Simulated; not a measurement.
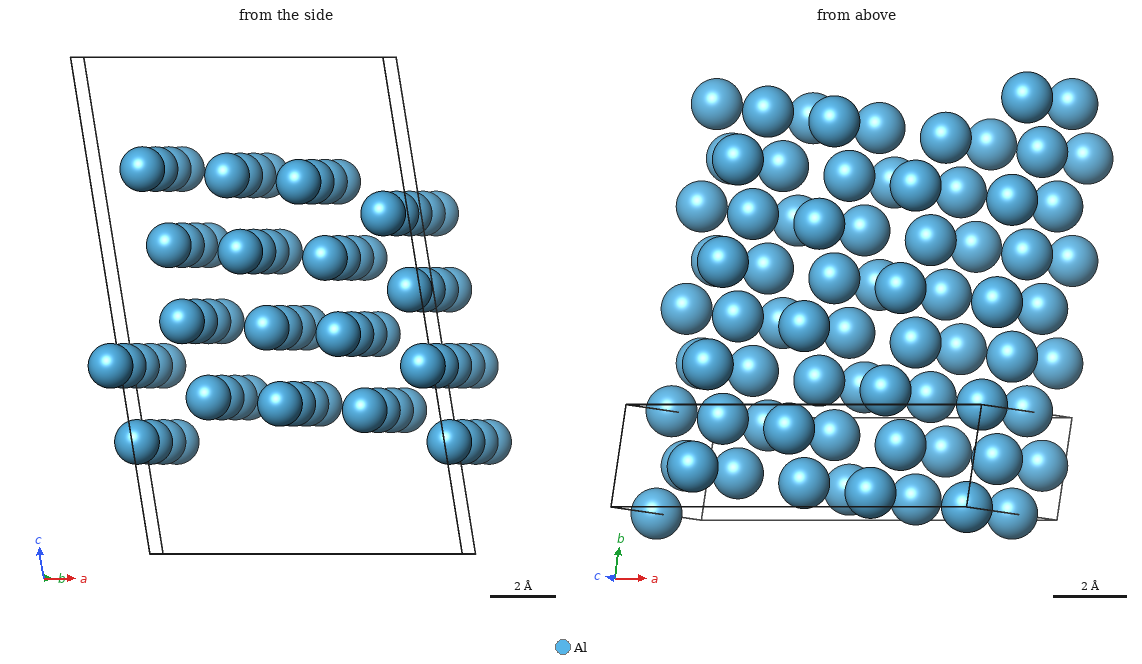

A spheres-only picture of a periodic slab, seen from the side and from above. The surface normal points up in side views; the box is the simulation cell. 1×4 cells are drawn in the plane, with atoms at the edges repeated.

The cell holds 16 Al.

Estimate the thickness.

About 9 Å from the lowest to the highest atom, with about 7 Å of vacuum to the next image.

Give the sequence of planes from the top.

Eight planes: Al / Al / Al / Al / Al / Al / Al / Al.

The model was built from a structure listed in the Materials Project. The crystal was then opened or pressed together across a cut. It went into a calculation with the program.

Run time: the PBEsol single point behind this (16 atoms in its input) needed 64 s of wall time on 2 threads of AMD EPYC 9R45 (Zen 5), with a peak memory of 2.6 GiB. The host was shared, and the program was a development build.
